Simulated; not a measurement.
Ni16O (slab)

```xyz
17
Lattice="4.9189 0.0000 0.0000 -2.4594 4.2599 0.0000 0.0000 0.0000 25.0244" Properties=species:S:1:pos:R:3 pbc="T T T"
Ni    1.2297    0.7100    8.5000
Ni    0.0000    2.8399    8.5000
Ni    3.6891    0.7100    8.5000
Ni    2.4594    2.8399    8.5000
Ni    2.4595    1.4199   10.5082
Ni    1.2297    3.5499   10.5082
Ni    0.0000    1.4199   10.5082
Ni   -1.2297    3.5499   10.5082
Ni   -1.2247    2.1329   12.5170
Ni    0.0000    0.0000   12.5064
Ni    1.2246    2.1329   12.5170
Ni    0.0000    4.2541   12.5170
Ni    0.0000    2.8399   14.5649
Ni    1.2333    0.7121   14.5146
Ni    2.4594    2.8358   14.5146
Ni    3.6855    0.7121   14.5146
O     0.0000    2.8399   16.2238
```

Spin-polarised.

Computed with DFT PBE+D3(BJ), scalar-relativistic, plane waves, PAW.

Predict the valence pseudo-density, electron localisation function and spin density between the atoms.

Answer. Ni–O (1.66 Å): ρ at the midpoint is about 1.4 e/Å³; the ELF peaks at about 0.80 in the valence shell of O, 0.5 Å from its nucleus, and is about 0.35 at the midpoint.
The largest spin moments sit on Ni: +0.7 μB (×16); O: +0.5 μB in one cell of 17 atoms: parallel main moments (a ferromagnetic arrangement) in this solution. The cell of the calculation (17 atoms) carries 11.3 μB of net spin moment.

Does the calculation make it a metal, or give it a gap?

Answer. It is gapless in this calculation (a metal or semimetal).

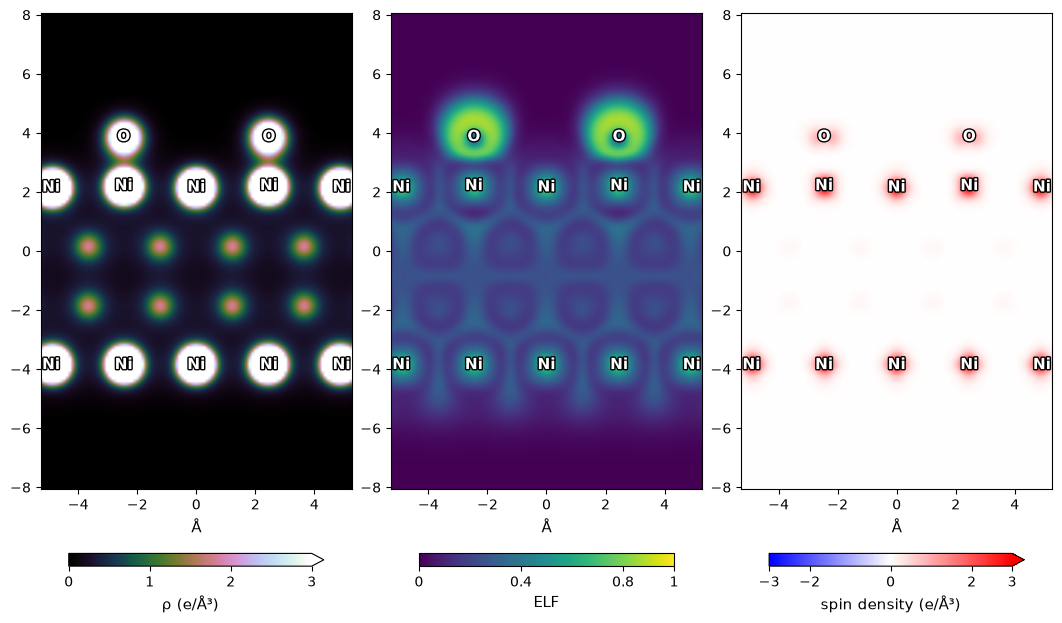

Computed valence pseudo-density, electron localisation function and spin density on the (100) plane of the calculation cell, a cut from vacuum to vacuum, in this order. Atoms just off the plane (Ni, 0.7 Å away) can leave unmarked features too.

In a PAW calculation such maps are meaningful between the atoms, not at the nuclei.

Cost: a run of the PBE+D3(BJ) relaxation behind this (17 atoms in its input) took 4.2 min on 8 threads of Arm Neoverse V1, with a peak memory of 4 GiB. Launch command: `dft run input.yaml --threads 8 --pin off --max-ram 22528MiB --backend cpu --events-out ev --progress --plain --runs-dir out`. The host was shared, and the program was a development build.
